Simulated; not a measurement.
# Yb3SnO: 5 runs along one coordinate

System: Yb3SnO (5 atoms in the cell).
Method: Kohn-Sham DFT of a periodic cell, PBE, built-in PAW, spin-polarised.

The 5 runs differ only in the geometry, by an even scaling of the cell at fixed fractional positions. The structure derives from an entry of the Crystallography Open Database.

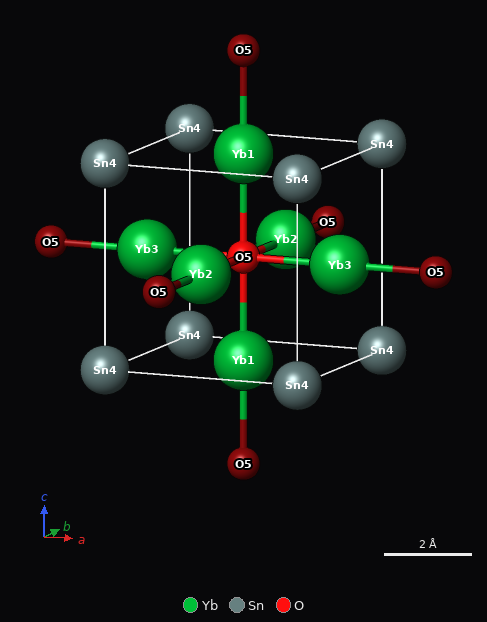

Figure 1. The structure of run 3 (ball-and-stick view of the cell of the calculation, seen slightly off an axis; neighbours outside the cell are drawn fainter; atoms are numbered from 1 in the order of the input).

## Input of run 3
```yaml
crystal:
  lattice:
    - [4.83683, 0.0, 0.0]
    - [0.0, 4.83683, 0.0]
    - [0.0, 0.0, 4.83683]
  atoms:
    - { symbol: Yb, position: [0.5, 0.5, 0.0], spin: 1.0 }
    - { symbol: Yb, position: [0.5, 0.0, 0.5], spin: 1.0 }
    - { symbol: Yb, position: [0.0, 0.5, 0.5], spin: 1.0 }
    - { symbol: Sn, position: [0.0, 0.0, 0.0] }
    - { symbol: O, position: [0.5, 0.5, 0.5] }
hamiltonian:
  xc: pbe
  pseudopotentials: { kind: paw }
magnetization:
  spin_polarized: true
kpoints:
  mp_grid: { grid: [6, 6, 6] }
scf:
  occupations: { method: fermi_dirac, width: 0.05 }
output:
  forces: true
  stress: true
  eigenvalues: true
```

Command:
```bash
dft run input.yaml --threads 2 --pin off --max-ram 5120MiB --backend cpu --events-out ev --progress --plain --runs-dir out
```

Lattice vectors (Å) and fractional positions of run 3:
```
   4.836830    0.000000    0.000000
   0.000000    4.836830    0.000000
   0.000000    0.000000    4.836830
Yb  0.500000  0.500000  0.000000
Yb  0.500000  0.000000  0.500000
Yb  0.000000  0.500000  0.500000
Sn  0.000000  0.000000  0.000000
O   0.500000  0.500000  0.500000
```

Run 2 differs from it as follows:
```diff
-    - [4.83683, 0.0, 0.0]
-    - [0.0, 4.83683, 0.0]
-    - [0.0, 0.0, 4.83683]
+    - [4.8043670756, 0.0, 0.0]
+    - [0.0, 4.8043670756, 0.0]
+    - [0.0, 0.0, 4.8043670756]
```

## Results, with one run withheld

| run | volume per atom (Å³) | free energy per atom, from the lowest run given (meV) | pressure (GPa) |
| --- | --- | --- | --- |
| 1 | 21.274 | 4.26 | 2.58 |
| 2 | 22.179 | ? | ? |
| 3 | 22.631 | 0.00 | −1.36 |
| 4 | 23.084 | 5.36 | −2.41 |
| 5 | 23.537 | 13.47 | −3.34 |

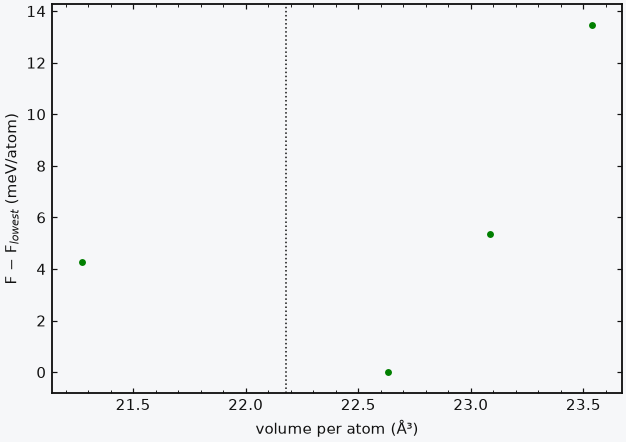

Figure 2. Free energy per atom of the runs given; the dotted line marks run 2.

Estimate the energy of run 2 from the others.

A quadratic polynomial in V^(−2/3) (the Birch–Murnaghan form), fitted to the 4 runs given, misses them by at most 0.03 meV per atom. With x = V^(−2/3) − 0.12508 Å⁻², it reads F = −0.18942 − 2168.5 x + 5.8629e+05 x² (meV per atom). At run 2 it gives −2.16 meV per atom, and the run itself gives −2.20. The slope of the fit gives a pressure −dF/dV of −0.18 GPa there, and the run prints −0.19 GPa. The fit has its minimum at 22.113 Å³ per atom, where V d²F/dV² gives 60.8 GPa: the bulk modulus at this level, since symmetry fixes the shape and the positions.

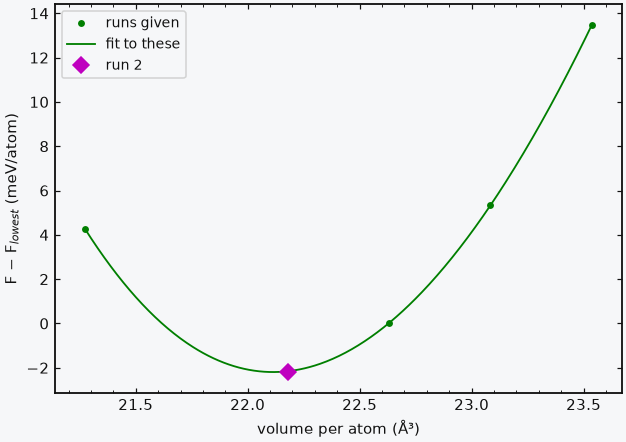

Figure 3. The fit and the withheld run.

## Output, shortened to warnings, some set-up lines, iterations and results (run 2)
```
Warning: where an SCF of this run starts from atoms to list the orders of its open shells, Yb (sites 0, 1, 2, from 0) starts with 0.44 μB on its 4f shell and 0.44 μB on its 5d shell, in the place of the 1.00 μB that the deck gives it: its open shells can hold no more by Hund's first rule. To start from spheres of the given moment, type scf.initial_density.shell_occupations: []
WARN: the starting moments were not kept: the SCF closed with an absolute magnetisation of 2.0e-6 μB, where they sum to 3 μB in size (3 sites). That is at most 0.1 of that sum. Measured as dr2_m measures the in/out step, that magnetisation stands 1.3e-12 eV from none, at or under the dr2_threshold of 1.0e-7 eV: it is no larger than a step whose dr2_m would equal this threshold. The system may …
Basis set: ecut = 420 eV, 2109 PW (Γ), exchange–correlation on 72×72×72 points (8 copies of the dense FFT grid, shifted against one another)
Symmetry: 48 space group operations
k-points: 20 of 216
Initial density: superposition of atomic densities (chi_scale 0.1, normalization cell, long waves kept (reshape's long-wave potential 0.18 eV rms))
[...]
SCF iter   1: F=—  HF=-47984.615546 eV  |F-HF|=—  |Δ(HF+E_count)|=         —  Δρ=5.88e-2 (↑5.88e-2 ↓2.30e-2)  dr2=9.62e0  dr2_m=1.03e0  M=0.382 μB ∫|m|=0.470 μB  β_m=0.30  …
SCF iter   2: F=—  HF=-47983.458200 eV  |F-HF|=—  |Δ(HF+E_count)|=    1.16e0  Δρ=3.57e-2 (↑3.57e-2 ↓2.31e-2)  dr2=5.12e0  dr2_m=5.64e-1  M=0.296 μB ∫|m|=0.376 μB  β_m=0.50  …
SCF iter   3: F=—  HF=-47982.925923 eV  |F-HF|=—  |Δ(HF+E_count)|=         —  Δρ=2.74e-2 (↑2.74e-2 ↓1.04e-2)  dr2=2.80e0  dr2_m=1.08e-1  M=0.098 μB ∫|m|=0.147 μB  β_m=0.50  …
SCF iter   4: F=—  HF=-47982.422589 eV  |F-HF|=—  |Δ(HF+E_count)|=   5.03e-1  Δρ=2.23e-2 (↑1.38e-2 ↓2.23e-2)  dr2=1.36e0  dr2_m=3.10e-2  M=0.050 μB ∫|m|=0.087 μB  β_m=0.40  …
SCF iter   5: F=—  HF=-47981.997838 eV  |F-HF|=—  |Δ(HF+E_count)|=   4.25e-1  Δρ=8.54e-3 (↑8.54e-3 ↓7.43e-3)  dr2=7.07e-1  dr2_m=2.69e-2  M=0.036 μB ∫|m|=0.082 μB  β_m=0.59  …
[... 8 lines ...]
SCF iter  14: F=—  HF=-47981.970681 eV  |F-HF|=—  |Δ(HF+E_count)|=   1.96e-7  Δρ=3.41e-6 (↑3.25e-6 ↓3.41e-6)  dr2=3.80e-8  dr2_m=3.58e-11  M=-0.000 μB ∫|m|=0.000 μB  β_m=0.64 …
SCF iter  15: F=—  HF=-47981.970681 eV  |F-HF|=—  |Δ(HF+E_count)|=   1.02e-7  Δρ=1.84e-6 (↑1.78e-6 ↓1.84e-6)  dr2=1.26e-8  dr2_m=3.74e-12  M=-0.000 μB ∫|m|=0.000 μB  β_m=0.82 …
SCF iter  16: F=—  HF=-47981.970681 eV  |F-HF|=—  |Δ(HF+E_count)|=   3.75e-8  Δρ=1.17e-6 (↑1.17e-6 ↓1.15e-6)  dr2=7.94e-9  dr2_m=1.01e-13  M=0.000 μB ∫|m|=0.000 μB  β_m=0.87  …
SCF iter  17: F=-47981.970681 eV  HF=-47981.970681 eV  |F-HF|=9.79e-9  |Δ(HF+E_count)|=   4.39e-9  Δρ=1.44e-6 (↑1.44e-6 ↓1.36e-6)  dr2=7.58e-9  dr2_m=1.50e-12  M=0.000 μB …
SCF 1 converged in 17 iterations: F = -47981.970681 eV  dr2 = 7.58e-9
WARN: the starting moments were not kept: the SCF closed with an absolute magnetisation of 2.0e-6 μB, where they sum to 3 μB in size (3 sites). That is at most 0.1 of that sum. Measured as dr2_m measures the in/out step, that magnetisation stands 1.3e-12 eV from none, at or under the dr2_threshold …
SCF converged after 17 iterations
Magnetization: 0.0000 μB (46.0000 up, 46.0000 down)
Absolute magnetization: 0.0000 μB (∫|ρ↑−ρ↓|, with the PAW one-centre terms)
Spin contamination: 0.0000 ħ² per cell (⟨S²⟩ above its minimum at these occupations)
Per-site moments (μB) at R_I (Å): [(3.731259898390514e-7, 0.9909007093425001), (3.7312599004226384e-7, 0.9909007093425001), (3.7312598966127017e-7, 0.9909007093425001), (9.248939986560647e-8, 1.4013452221172837), (1.7277828768768548e-8, 0.9909007093425001)]
Free energy (F): -47981.970681 eV
Harris-Foulkes:  -47981.970681 eV  (|F-HF|=9.79e-9)
Internal energy: -47981.934360 eV  (E = F + TS)
E sigma→0 (E₀):  -47981.952521 eV
Entropy (-TS):   -0.036321 eV (-7.264 meV/atom)
Fermi energy:    14.146381 eV
--- Per-component energies (eV) ---
  E_band       = 238.614320
  E_kinetic    = 1438.196225
  E_local      = -18659.763390  (includes V_loc(G=0)·N_el)
  E_nonlocal   = 1659.355220
  E_hartree    = 8324.709849
  E_xc         = -951.776116
[...]
```

Warnings of the run: some starting moments were not kept.

Timing: 5 timed runs behind this (PBE single point; inputs of 5 atoms) took 14 to 22 s of wall time each (median 17 s), on 2 threads of Intel Xeon at 2.7 GHz. The hosts were shared with other jobs. The program was a development build.
